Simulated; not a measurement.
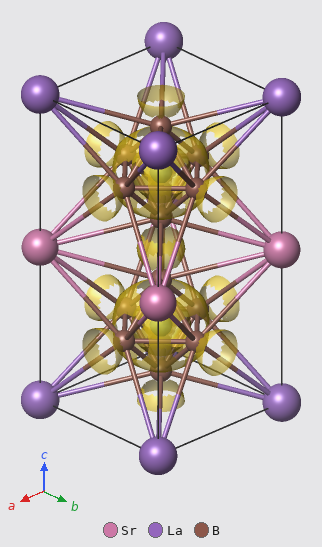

*SrLaB12. Density of the crystal less the sum of free-atom densities: yellow surfaces at +0.08 and cyan ones at −0.08 e/Å³, in the conventional cell seen at an oblique angle (the regions close to the nuclei are left out). Cores are masked to 1.0 Å (Sr), 1.0 Å (La) and 0.7 Å (B).*

Space group P4/mmm. The cell comes from a database of computed structures, not from a measurement.

Theory: DFT PBE, scalar-relativistic, plane waves, PAW.

In a PAW calculation such maps are meaningful between the atoms, not at the nuclei.

The calculation's input:

```
crystal:
  lattice:
    - [4.16686639, 0.0, 0.0]
    - [0.0, 4.16686639, 0.0]
    - [0.0, 0.0, 8.3415737]
  atoms:
    - { symbol: Sr, position: [0.0, 0.0, 0.5] }
    - { symbol: La, position: [0.0, 0.0, 0.0] }
    - { symbol: B, position: [0.20137147, 0.5, 0.24928251] }
    - { symbol: B, position: [0.20137147, 0.5, 0.75071749] }
    - { symbol: B, position: [0.5, 0.5, 0.3987952] }
    - { symbol: B, position: [0.5, 0.5, 0.89985568] }
    - { symbol: B, position: [0.5, 0.20137147, 0.24928251] }
    - { symbol: B, position: [0.5, 0.20137147, 0.75071749] }
    - { symbol: B, position: [0.5, 0.5, 0.10014432] }
    - { symbol: B, position: [0.5, 0.5, 0.6012048] }
    - { symbol: B, position: [0.5, 0.79862853, 0.24928251] }
    - { symbol: B, position: [0.5, 0.79862853, 0.75071749] }
    - { symbol: B, position: [0.79862853, 0.5, 0.24928251] }
    - { symbol: B, position: [0.79862853, 0.5, 0.75071749] }
basis:
  ecutwfc: 420
  fft_grid_basis: typed
kpoints:
  mp_grid: { grid: [8, 8, 4] }
hamiltonian:
  xc: pbe
  pseudopotentials: { kind: paw }
scf:
  occupations: { method: gaussian, width: 0.05 }
output:
  forces: true
  stress: true
  eigenvalues: true
  bader: true
  write_density: true
  volumetric_format: npy
  elf: true
```

Command:

```sh
dft run input.yaml --threads 4 --pin off --max-ram 8192MiB --backend cpu --events-out ev --progress --plain --runs-dir out
```

The picture shows the conventional cell (a = 4.17 Å, b = 4.17 Å, c = 8.34 Å, α = 90.00°, β = 90.00°, γ = 90.00°).

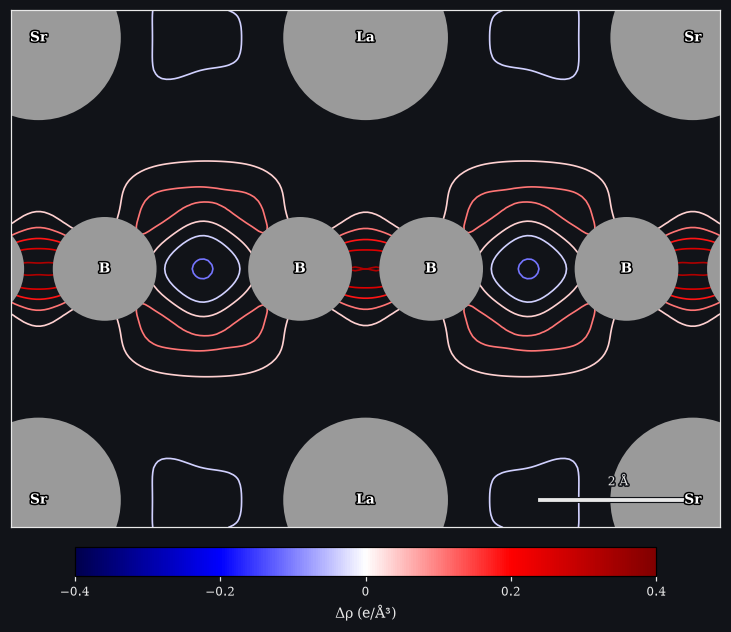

The same field as a map on the (11̄0) plane of the conventional cell, with grey discs over the atomic cores.

Q: Read the map: where is density gained and where lost?

A: B–B (1.67 Å): Δρ is +0.33 e/Å³ at the midpoint, with a peak of 0.33 e/Å³ 0.7 Å from B: a build-up of bond charge.
B–La (3.06 Å): Δρ is −0.03 e/Å³ at the midpoint, so little or no bond charge builds up halfway.
B–Sr (3.06 Å): Δρ is −0.03 e/Å³ at the midpoint, so little or no bond charge builds up halfway.
Over the whole cell, outside the masked cores, the largest gain, 0.34 e/Å³, lies 0.8 Å from a boron nucleus, and the largest loss, 0.12 e/Å³, lies 1.2 Å from a boron nucleus.
The rearranged charge, half the integral of |Δρ|, is about 0.18 e an atom.
Bader charges: Sr +1.47, La +1.72 and B −0.31 to −0.22 e. Among metals such charges hang on how the charge between the atoms is shared out.

The run behind this (14 atoms in its input) took 55 s of wall time on 4 threads of Arm Neoverse N1. The host was shared with other jobs. The program was a development build.
